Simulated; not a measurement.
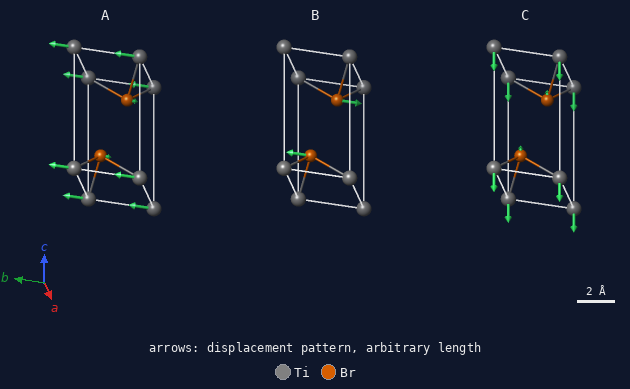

Modes of solid TiBr2, space group P-3m1 (No. 164), at the zone centre (one member of each degenerate set). Displacements are drawn as green arrows; their common scale and sign are arbitrary. The picture is a ball-and-stick view of the cell of the calculation, seen from a free direction.

The calculation used an electronic-structure code, DFT PBE, scalar-relativistic, plane waves, PAW.

The frequencies depend somewhat on the k-mesh and the smearing.

Give the symmetry species and the selection rules of each.

A is E_u, infrared-active by symmetry (207 cm⁻¹). B is E_g, Raman-active by symmetry (109 cm⁻¹). C is A₂u, infrared-active by symmetry (246 cm⁻¹). The crystal has a centre of inversion, so no mode is both. In a metal the free carriers screen the infrared response.

Limits of the set-up: without a dispersion correction the spacing of layers or molecules that only dispersion holds together is unreliable.

Timing: the PBE phonon run behind this took 16 min on one thread of Arm Neoverse V2, with a peak memory of 1.8 GiB. The host was shared with other jobs. The program was a development build.
